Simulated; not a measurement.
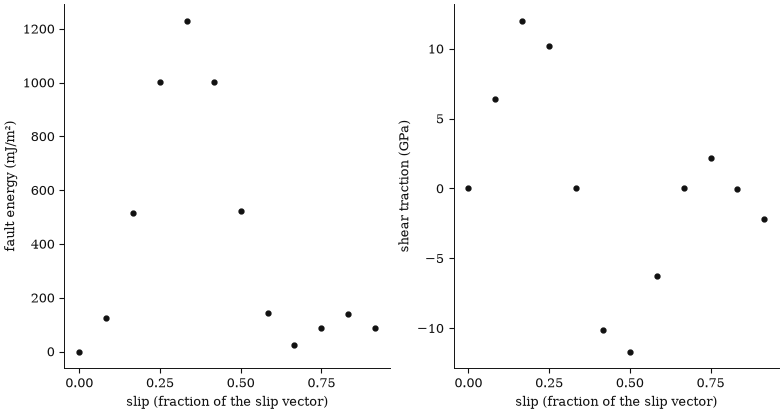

Fault energy and shear traction against slip for Al, space group P6_3/mmc (No. 194).

The highest fault energy among the points, a lower bound to the barrier to rigid slip along this vector, is 1230 mJ/m² at slip 0.333; a local minimum of 23.8 mJ/m² at slip 0.667 lies on this line, which needn't make it a metastable fault. The shear traction goes from 0.00 GPa at slip 0.0000 to −2.18 GPa at 0.9167, not monotonically, with a high of 12.01 GPa at 0.1667 and a low of −11.67 GPa at 0.5000. The spacing at cut is 2.33 Å.

Calculation: rigid slide of a crystal across a plane by tilting cell vector c, one fault a cell, unrelaxed, by plane-wave density functional theory with PAW datasets, free energies less that of the undisturbed cell; scalar-relativistic. Level: PBEsol, no spin polarisation.

wave cutoff 420 eV; k mesh 19×19×3; occupations Gaussian; smearing width 0.15 eV; k shift (0, 0, 0) (mesh steps); start relaxed; height of the cut 0 (fraction of cell vector c); slip vector (1, 1) (multiples of cell vectors a and b).

The given structure:
```yaml
crystal:
  lattice:
    - [-2.83628, 0.00000, 0.00000]
    - [-1.41814, -2.45629, 0.00000]
    - [0.00000, 0.00000, 18.64430]
  atoms:
    - { symbol: Al, position: [0.00000, 0.00000, 0.18750] }
    - { symbol: Al, position: [0.00000, 0.00000, 0.68750] }
    - { symbol: Al, position: [0.33333, 0.33333, 0.81250] }
    - { symbol: Al, position: [0.33333, 0.33333, 0.31250] }
    - { symbol: Al, position: [0.00000, 0.00000, 0.93750] }
    - { symbol: Al, position: [0.00000, 0.00000, 0.43750] }
    - { symbol: Al, position: [0.66667, 0.66667, 0.06250] }
    - { symbol: Al, position: [0.66667, 0.66667, 0.56250] }
```

Cost: 11 of the runs behind this (PBEsol single point; inputs of 8 atoms) took 2.3 to 13 s of wall time each (median 9.9 s), on 2 threads of AMD EPYC 9R45 (Zen 5). Launch command: `dft run input.yaml --threads 2 --pin off --max-ram 5120MiB --backend cpu --events-out ev --progress --plain --runs-dir out`. The hosts were shared, so the times are rough. The program was a development build.
